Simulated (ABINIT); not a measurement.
# ZrB (Fm-3m) in ABINIT: reference runs

How does ZrB come out in PBE? The cell is run as given and disturbed.

Program: ABINIT 10.8.3 (patched build). These are calculated values, not measurements. Logs are shortened: lines on timing, memory, paths and dates and some standing lists are left out, and cuts for length are marked. The log counts tension as positive stress, the text compression.

## Step 1: The structure

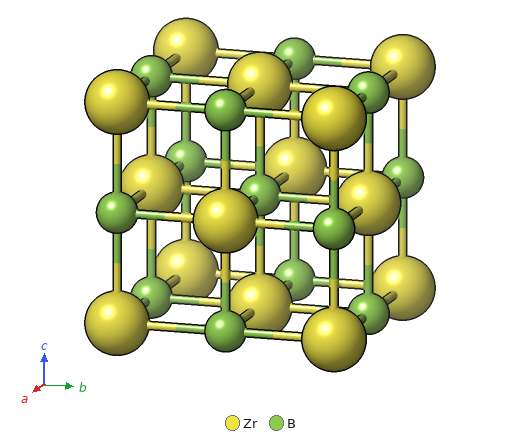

The structure, seen slightly off an axis (zirconium yellow, boron green).

## Step 2: Single point, PBE

run.abi reads:

```
# Pseudopotentials
pp_dirpath "./"
pseudos "Zr.GGA_PBE-JTH.xml, B.GGA_PBE-JTH.xml"

# Structure
structure "poscar:POSCAR"
natom 2

# Plane-wave basis
ecut 17.0
pawecutdg 34.0

# k points
kptopt 1
ngkpt 10 10 10
nshiftk 1
shiftk 0.0 0.0 0.0

# Exchange and correlation
ixc 11

# Bands and occupations
nband 12
occopt 3
tsmear 0.00183747

# SCF cycle
nstep 100
tolvrs 1.0e-9

# Output
iomode 3
prtwf 0
prtden 0
prteig 0
prtebands 0
```

POSCAR reads:

```
ZrB
1.0
    0.0000000000      2.3250000000      2.3250000000
    2.3250000000      0.0000000000      2.3250000000
    2.3250000000      2.3250000000      0.0000000000
Zr B
1 1
Direct
    0.0000000000      0.0000000000      0.0000000000  Zr
    0.5000000000      0.5000000000      0.5000000000  B
```

Potentials or basis: JTH PAW PBE v2.0.

Command:

```sh
> abinit run.abi > log 2>&1
```

run.abo:

```text
.Version 10.8.3 of ABINIT
 Symmetries : space group Fm -3 m (#225); Bravais cF (face-center cubic)
================================================================================
 Values of the parameters that define the memory need of the present run
     intxc =       0    ionmov =       0      iscf =      17    lmnmax =      18
     lnmax =       6     mgfft =      24  mpssoang =       3    mqgrid =    3001
     natom =       2  nloc_mem =       2    nspden =       1   nspinor =       1
    nsppol =       1      nsym =      48    n1xccc =       1    ntypat =       2
    occopt =       3   xclevel =       2
       mpw =         577          nfft =       13824          nkpt =          47
 PAW method is used; the additional fine FFT grid is defined by:
   mgfftf=        36    nfftf =     46656
================================================================================
================================================================================

--------------------------------------------------------------------------------
------------- Echo of variables that govern the present computation ------------
--------------------------------------------------------------------------------
 -outvars: echo values of preprocessed input variables --------
            acell      1.0000000000E+00  1.0000000000E+00  1.0000000000E+00 Bohr
              amu      9.12240000E+01  1.08110000E+01
             ecut      1.70000000E+01 Hartree
              ixc          11
         kptrlatt       10    0    0      0   10    0      0    0   10
          kptrlen      6.21350744E+01
            natom           2
            nband          12
            ngfft          24      24      24
          ngfftdg          36      36      36
             nkpt          47
            nstep         100
             nsym          48
           ntypat           2
           occopt           3
        pawecutdg      3.40000000E+01 Hartree
         pawxcdev           0
           prtden           0
        prtebands           0
           prteig           0
            prtwf           0
            rprim      0.0000000000E+00  4.3936132427E+00  4.3936132427E+00
                       4.3936132427E+00  0.0000000000E+00  4.3936132427E+00
                       4.3936132427E+00  4.3936132427E+00  0.0000000000E+00
          spgroup         225
           tolvrs      1.00000000E-09
           tsmear      1.83747000E-03 Hartree
            typat      1  2
           useylm           1
           xangst      0.0000000000E+00  0.0000000000E+00  0.0000000000E+00
                       2.3250000000E+00  2.3250000000E+00  2.3250000000E+00
            xcart      0.0000000000E+00  0.0000000000E+00  0.0000000000E+00
                       4.3936132427E+00  4.3936132427E+00  4.3936132427E+00
             xred      0.0000000000E+00  0.0000000000E+00  0.0000000000E+00
                       5.0000000000E-01  5.0000000000E-01  5.0000000000E-01
            znucl       40.00000    5.00000

[... 131 lines left out ...]
    1       0.000000000000      0.000000000000      0.000000000000
    2       0.000000000000      0.000000000000      0.000000000000

 cartesian coordinates (angstrom) at end:
    1      0.00000000000000     0.00000000000000     0.00000000000000
    2      2.32500000000000     2.32500000000000     2.32500000000000

 cartesian forces (hartree/bohr) at end:
    1     -0.00000000000000    -0.00000000000000    -0.00000000000000
    2     -0.00000000000000    -0.00000000000000    -0.00000000000000
 frms,max,avg= 0.0000000E+00 0.0000000E+00   0.000E+00  0.000E+00  0.000E+00 h/b

 cartesian forces (eV/Angstrom) at end:
    1     -0.00000000000000    -0.00000000000000    -0.00000000000000
    2     -0.00000000000000    -0.00000000000000    -0.00000000000000
 frms,max,avg= 0.0000000E+00 0.0000000E+00   0.000E+00  0.000E+00  0.000E+00 e/A
 length scales=  1.000000000000  1.000000000000  1.000000000000 bohr
              =  0.529177210544  0.529177210544  0.529177210544 angstroms
 Fermi (or HOMO) energy (hartree) =   0.41287   Average Vxc (hartree)=  -0.45087
 Eigenvalues (hartree) for nkpt=  47  k points:
 kpt#   1, nband= 12, wtk=  0.00100, kpt=  0.0000  0.0000  0.0000 (reduced coord)
  -1.30612   -0.48811   -0.48811   -0.48811    0.10686    0.48397    0.48397    0.48397
   0.54929    0.54938    0.55311    0.55311
      occupation numbers for kpt#   1
   2.00000    2.00000    2.00000    2.00000    2.00000    0.00000    0.00000    0.00000
   0.00000    0.00000    0.00000    0.00000
 prteigrs : prtvol=0 or 1, do not print more k-points.

--- !EnergyTerms
iteration_state     : {dtset: 1, }
comment             : Components of total free energy in Hartree
kinetic             :  1.40825532839033E+01
hartree             :  6.92542084782916E+00
xc                  : -8.00468585132719E+00
Ewald energy        : -4.43794561536561E+01
psp_core            :  1.75041871537975E+00
local_psp           : -3.21104053443588E+01
PAW spherical_terms :  1.13508979795669E+01
internal            : -5.03852565226630E+01
'-kT*entropy'       : -3.19585307625945E-04
total_energy        : -5.03855761079706E+01
total_energy_eV     : -1.37106137270026E+03
...

--- !EnergyTermsDC
iteration_state     : {dtset: 1, }
comment             : '"Double-counting" decomposition of free energy'
band_energy         : -3.37412925190609E+00
Ewald energy        : -4.43794561536561E+01
psp_core            :  1.75041871537975E+00
xc_dc               : -5.70358568793336E+00
PAW spherical_terms :  1.32148709162047E+00
internal            : -5.03852652864953E+01
'-kT*entropy'       : -3.19585307625945E-04
total_energy_dc     : -5.03855848718030E+01
total_energy_dc_eV  : -1.37106161117629E+03
...

--- !EnergyTermsWithPAWCore
iteration_state     : {dtset: 1, }
comment             : 'Components of total free energy, including PAW core contributions'
Total energy        : -3.62366192759921E+03
Total energy DC     : -3.62366193636304E+03
Total energy (eV)   : -9.86048643367581E+04
Total energy DC (eV): -9.86048645752341E+04
...

 Cartesian components of stress tensor (hartree/bohr^3)
  sigma(1 1)= -1.17131233E-03  sigma(3 2)=  0.00000000E+00
  sigma(2 2)= -1.17131233E-03  sigma(3 1)=  0.00000000E+00
  sigma(3 3)= -1.17131233E-03  sigma(2 1)=  0.00000000E+00

-Cartesian components of stress tensor (GPa)         [Pressure=  3.4461E+01 GPa]
- sigma(1 1)= -3.44611986E+01  sigma(3 2)=  0.00000000E+00
- sigma(2 2)= -3.44611986E+01  sigma(3 1)=  0.00000000E+00
- sigma(3 3)= -3.44611986E+01  sigma(2 1)=  0.00000000E+00

== END DATASET(S) ==============================================================
================================================================================

 -outvars: echo values of variables after computation  --------
            acell      1.0000000000E+00  1.0000000000E+00  1.0000000000E+00 Bohr
           etotal     -5.0385584872E+01
            fcart     -0.0000000000E+00 -0.0000000000E+00 -0.0000000000E+00
                      -0.0000000000E+00 -0.0000000000E+00 -0.0000000000E+00
            rprim      0.0000000000E+00  4.3936132427E+00  4.3936132427E+00
                       4.3936132427E+00  0.0000000000E+00  4.3936132427E+00
                       4.3936132427E+00  4.3936132427E+00  0.0000000000E+00
           strten     -1.1713123340E-03 -1.1713123340E-03 -1.1713123340E-03
                       0.0000000000E+00  0.0000000000E+00  0.0000000000E+00
           xangst      0.0000000000E+00  0.0000000000E+00  0.0000000000E+00
                       2.3250000000E+00  2.3250000000E+00  2.3250000000E+00
             xred      0.0000000000E+00  0.0000000000E+00  0.0000000000E+00
                       5.0000000000E-01  5.0000000000E-01  5.0000000000E-01
 Calculation completed.
```

Run time: 8.5 s. Hardware: 1 thread of Arm Neoverse V2, shared host; peak memory 0.1 GiB.

What came out:

| Quantity | Value |
| --- | --- |
| Free energy | -1371.0616 eV |
| Pressure | 34.5 GPa |
| Band gap on the k mesh | none (metal or under the smearing width) |
| Valence electrons inside the program's atomic spheres | Zr 9.20; B 1.81 |

Levels at points of the mesh, in eV from the Fermi level:
| k point | band 6 | band 7 | band 8 | band 9 | band 10 | band 11 |
| --- | --- | --- | --- | --- | --- | --- |
| (0.00, 0.00, 0.00) | 1.93 | 1.93 | 1.93 | 3.71 | 3.71 | 3.82 |
| (0.50, 0.00, 0.00) | -3.61 | -1.41 | -1.41 | 5.78 | 5.78 | 7.38 |
| (0.50, 0.50, 0.00) | -1.11 | -0.30 | 2.55 | 2.55 | 5.49 | 6.95 |

Caveat: a pressure of tens of GPa on the cell as given is suspect, and the run, the potentials or the cell itself is likely at fault.

## Step 3: Single point, PBE (atoms moved at random, drawn with an rms of 0.05 Å)

run.abi: that of step 2 with these lines changed.

```diff
@@ -5,4 +5,17 @@
 # Structure
-structure "poscar:POSCAR"
+acell 3*1.0 Angstrom
+rprim
+     0.0000000000     2.3250000000     2.3250000000
+     2.3250000000     0.0000000000     2.3250000000
+     2.3250000000     2.3250000000     0.0000000000
+ntypat 2
+znucl 40 5
 natom 2
+typat 1 2
+xred
+    -0.0015920000     0.0098860000     0.0041700000
+     0.5024290000     0.4913190000     0.5152160000
+chkprim 0
+chksymtnons 0
+tolsym 1.0e-6
```

Potentials or basis: JTH PAW PBE v2.0.

Command:

```sh
> abinit run.abi > log 2>&1
```

Wall time 74 s (1 thread of Arm Neoverse V2, shared host); peak memory 0.22 GiB.

Results (log left out):

```
Free energy                                           : -1371.0487 eV
Pressure                                              : 34.6 GPa
Largest force                                         : 0.502 eV/Å
Band gap on the k mesh                                : none (metal or under the smearing width)
Valence electrons inside the program's atomic spheres : Zr 9.20; B 1.81
```

Forces in eV/Å, atoms in the order of the input:
```
Zr  -0.169  0.340 -0.328
B    0.169 -0.340  0.328
```

Stress tensor (GPa, compression positive):
```
34.45  0.07 -0.07
 0.07 34.70  0.14
-0.07  0.14 34.68
```

Levels at points of the mesh, in eV from the Fermi level:
| k point | band 6 | band 7 | band 8 | band 9 | band 10 | band 11 |
| --- | --- | --- | --- | --- | --- | --- |
| (0.00, 0.00, 0.00) | 1.87 | 1.90 | 1.92 | 3.42 | 3.53 | 3.88 |
| (0.50, 0.00, 0.00) | -3.62 | -1.41 | -1.40 | 5.77 | 5.78 | 7.37 |
| (0.00, 0.50, 0.00) | -3.60 | -1.42 | -1.41 | 5.78 | 5.78 | 7.38 |
| (0.50, 0.50, 0.00) | -1.13 | -0.30 | 2.53 | 2.56 | 5.50 | 6.94 |
| (0.00, 0.00, 0.50) | -3.61 | -1.41 | -1.40 | 5.77 | 5.78 | 7.37 |
| (0.50, 0.00, 0.50) | -1.13 | -0.30 | 2.53 | 2.56 | 5.50 | 6.94 |
| (0.00, 0.50, 0.50) | -1.14 | -0.30 | 2.53 | 2.58 | 5.50 | 6.94 |
| (0.50, 0.50, 0.50) | -3.62 | -1.41 | -1.40 | 5.77 | 5.78 | 7.37 |
